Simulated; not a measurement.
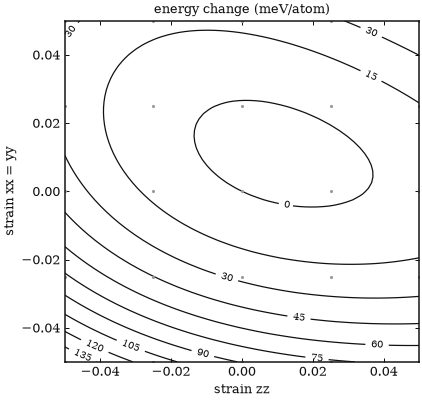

The figure shows the map of the energy change over strain zz and strain xx = yy.

Calculation: biaxial strain in the xy plane and strain along z of a crystal, fractional coordinates fixed, by plane-wave density functional theory with PAW datasets, free energies less that of the undisturbed cell. Level: PBE, no spin polarisation.

**For which of these solids was it computed?**
A. KF, Fm-3m (No. 225), 19.1 Å³/atom
B. Sr, Fm-3m (No. 225), 56.3 Å³/atom
C. MgSe, Fm-3m (No. 225), 20.2 Å³/atom

C, MgSe: energy change from −2 meV/atom to 151 meV/atom. The others give: KF, energy change from −1.89 meV/atom to 79.46 meV/atom; Sr, energy change from −0.97 meV/atom to 53.85 meV/atom.

For KF, limits of the calculation: reference crystal is not relaxed.

For MgSe, limits of the calculation: reference crystal is not relaxed.

For Sr, limits of the calculation: reference crystal is not relaxed.

Timing: 75 of the runs behind this (PBE single point) needed 1 to 9.9 s of wall time each (median 2.2 s), on one thread of Arm Neoverse V1. The hosts were shared, and the program was a development build.
